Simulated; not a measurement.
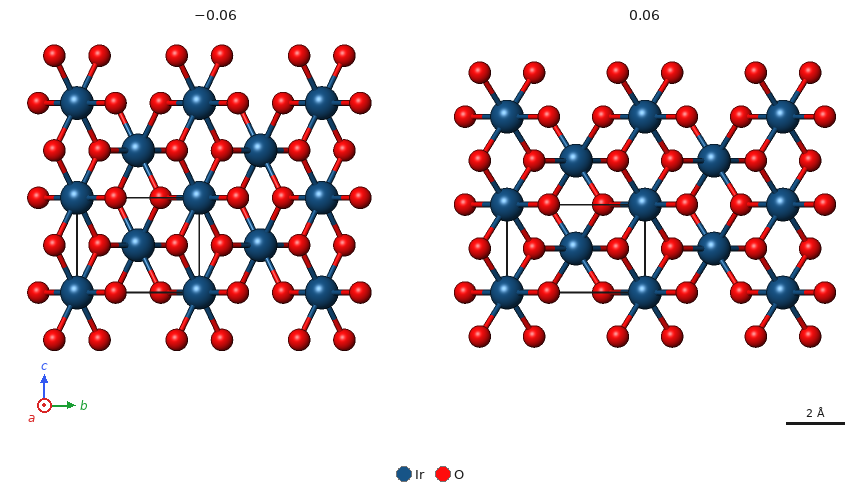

Crystalline IrO$_{2}$ (set up in P4_2/mnm), under biaxial strain in the a–b plane (c and atoms relaxed), with energies (extrapolated to zero smearing) counted from the relaxed crystal, which is the row at zero. The picture shows the first and the last member. A ball-and-stick model of the cell of the calculation, repeated 1 × 2 × 2 with one cell outlined, seen along the a axis.

Computed with an electronic-structure code: DFT PBE, scalar-relativistic, plane waves, PAW. (plane-wave cutoff 420 eV; k-point mesh 8 × 8 × 12; occupations gaussian; smearing width 0.1 eV; no spin polarisation; force threshold 0.008 eV/Å)

```
strain  energy (meV/atom)  a (Å)  c (Å)
 −0.06             128.32  4.257  3.295
 −0.04                  ?      ?      ?
 −0.02              12.63  4.438  3.219
   0.0               0.00  4.529  3.180
  0.02              11.36  4.619  3.140
  0.04              42.93  4.710  3.099
  0.06              91.52  4.801  3.059
```

Estimate the missing row from the others, and compare with the calculation.

A parabola through three neighbouring rows (−0.06, −0.02, 0.0) gives, with Lagrange weights, (0.3333)(128.32) + (1.0000)(12.63) + (−0.3333)(0.00) = 55.40 meV/atom. The calculation gives 53.66 meV/atom (a = 4.348 Å, c = 3.257 Å). The estimate is 1.74 meV/atom too high. From the first member to the last: Ir–O 1.897 → 2.058 Å, Ir–O 1.988 → 2.031 Å.

The whole series:

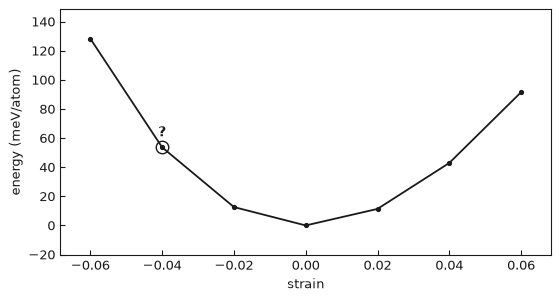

Wall times with 6 atoms in the input, where recorded: PBE single point, 10 s; PBE cell relaxation (6 runs), 75 s to 1.8 min each. They ran on one thread of Arm Neoverse V2. Launch command: `dft run input.yaml --threads 1 --pin off --max-ram 2560MiB --backend cpu --events-out ev --progress --plain --runs-dir out`. The times give a sense of scale, and aren't a controlled comparison. The hosts were shared, so the times are rough. The program was a development build.
